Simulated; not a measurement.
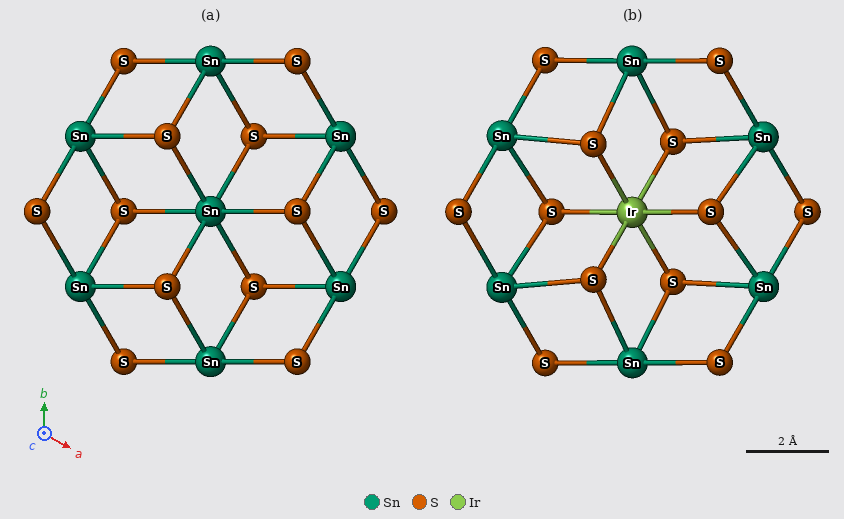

Left: perfect SnS₂. Right: the same region with one point defect, after relaxing the atoms in a supercell of 27 sites. A ball-and-stick model of the atoms within 5.4 Å of one point, in a slice 4.2 Å thick across the line of sight, seen along the c axis.

Computed with an electronic-structure code, DFT PBE, scalar-relativistic, plane waves, PAW. (plane-wave cutoff 420 eV; k-point mesh 2 × 2 × 2; occupations gaussian; smearing width 0.01 eV; mesh shifted by (0.5, 0.5, 0.5); collinear spin) The cell is small and the k-mesh coarse, so the numbers are rough. A uniform background neutralises the charged cell. The axes drawn are those of the host's conventional cell.

What kind of defect was made?

A tin atom is replaced by iridium.

The charge state of the cell is +1.

What does the relaxation do around it?

In the host the Sn atom has 6 S at 2.60 Å; the Ir atom ends with 6 S at 2.33 to 2.44 Å. Of the host's atoms, a sulfur atom moves furthest from its site, by 0.28 Å. The Ir atom itself moves 0.18 Å from where it was put.

Wall-clock times with 27 atoms in the input, where recorded: PBE single point, 3.7 s on 4 threads of Intel Xeon 6975P-C (Granite Rapids); PBE relaxation, 11 min on 4 threads of virtual AMD Turin (Zen 5). Each time covers all that its run computed. The machines were shared, so the times are rough. The program was a development build.
